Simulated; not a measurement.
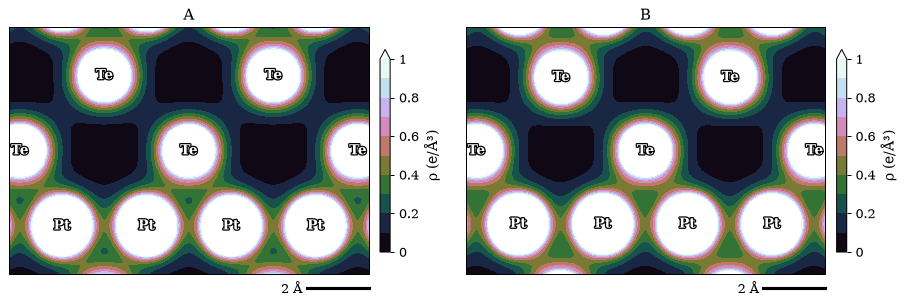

TePt. The valence charge density (pseudo) of two cells that differ in size and shape, on the (110) plane of each (indices in the axes of the calculation cell), at one length scale and on one colour scale; one has 19.9 and the other 20.7 Å³ an atom.

Method: DFT, LDA, PAW with the program's default frozen-core files, scalar-relativistic.

In a PAW calculation such maps are meaningful between the atoms, not at the nuclei.

The larger cell:

```yaml
crystal:
  lattice:
    - [4.19322, 0.00000, 0.00000]
    - [-2.09661, 3.63143, 0.00000]
    - [0.00000, 0.00000, 5.44600]
  atoms:
    - { symbol: Te, position: [0.33333, 0.66667, 0.25000] }
    - { symbol: Te, position: [0.66667, 0.33333, 0.75000] }
    - { symbol: Pt, position: [0.00000, 0.00000, 0.00000] }
    - { symbol: Pt, position: [0.00000, 0.00000, 0.50000] }
```

The smaller cell: a = 4.111 Å, b = 4.093 Å, c = 5.446 Å, α = 89.79°, β = 89.43°, γ = 119.57°.

> Which is the denser cell? Describe the effect of the change.

Panel B is the smaller cell, by 4 % in volume. From the larger cell to the smaller, the shortest Te–Pt contact goes from 2.78 to 2.72 Å, and the density at its midpoint from 0.4 to 0.44 e/Å³; the pressure goes from 2.0 to 9 GPa.

Of two timed runs behind this (inputs of 4 atoms), the shorter took 15 s of wall time and the longer 52 s, on one thread of Arm Neoverse V2. Launch command: `dft run input.yaml --threads 1 --pin off --max-ram 4096MiB --backend cpu --events-out ev --progress --plain --runs-dir out`. The hosts were shared with other jobs. The program was a development build.
